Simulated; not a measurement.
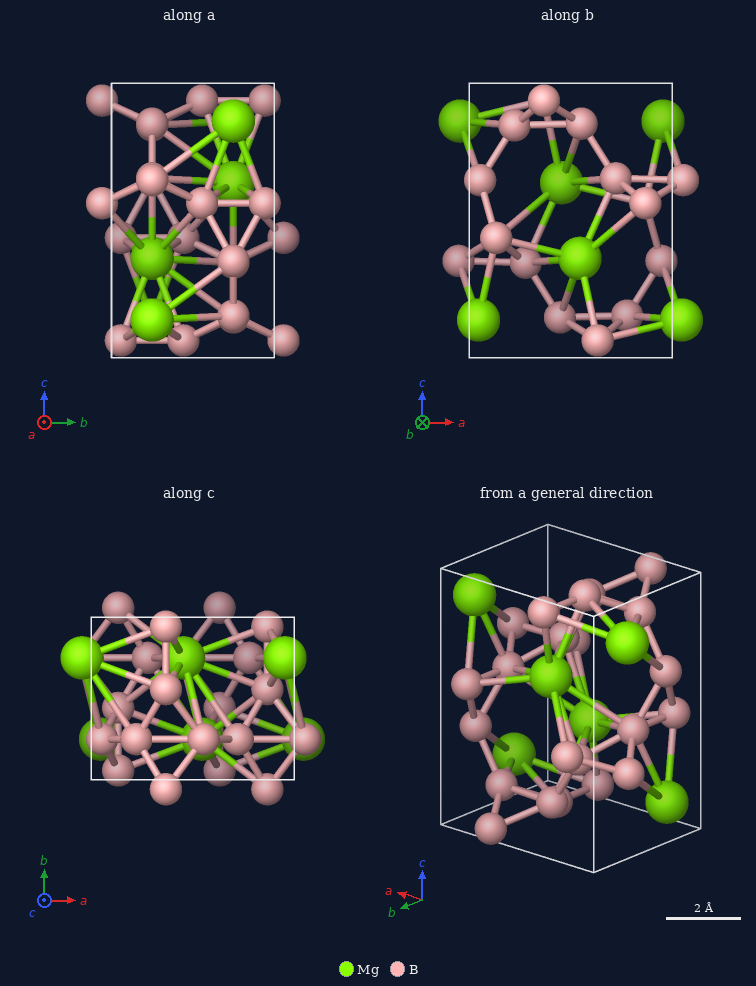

Ball-and-stick model, viewed along the a axis, along the b axis, along the c axis and from a general direction. The edges of the conventional unit cell are marked.

Cell: a = 5.49 Å, b = 4.40 Å, c = 7.42 Å, α = 90.00°, β = 90.00°, γ = 90.00°.

Contacts drawn as bonds: B–B up to 1.95 Å, B–Mg up to 2.93 Å (cut-off distances).

What composition does the cell have?

MgB4. The cell holds 4 Mg, 16 B, counting shared atoms by their share.

Which space group does it belong to?

Pnma (No. 62), with Mg on 4c, B on 4c, B on 4c and B on 8d.

The structure comes from a structure listed in the Materials Project. It was relaxed with the program, DFT, PBE, plane waves, PAW.

Cost: the PBE relaxation behind this (20 atoms in its input) took 20 s of wall time on one NVIDIA H100 GPU, with 2 threads of AMD EPYC 7R13 (Zen 3). The host was shared, and the program was a development build.
